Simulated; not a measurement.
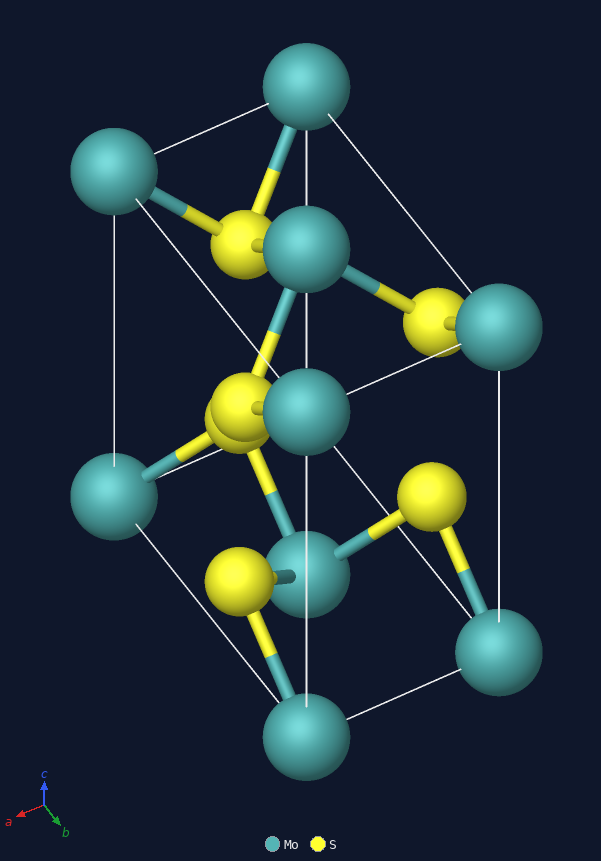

The structure above is drawn in ball-and-stick style and viewed along [111]. Thin lines show the conventional unit cell, with boundary atoms drawn in all their periodic places.

Edges and angles: a = 3.150 Å, b = 5.455 Å, c = 6.650 Å, α = 90.00°, β = 91.72°, γ = 90.00°.

Bonding distances used: Mo–S up to 3.02 Å (cut-off distances).

The composition is MoS2.

Q: Identify the Bravais lattice.

A: Base-centred monoclinic.

Q: Give the coordination environment of S.

A: Three Mo in a trigonal pyramidal arrangement at about 2.4 Å.

Q: Describe the connectivity.

A: The contacts within bonding distance build MoS2 layers parallel to (001).

The model was built from a structure listed in the Materials Project. Later steps of the study changed the cell or its atoms. A calculation with the program used it as input.

The run behind this (3 atoms in its input, 2 SCF iterations) took 32 s on one thread of Arm Neoverse V2, with a peak memory of 0.43 GiB. The host was shared, and the program was a development build.
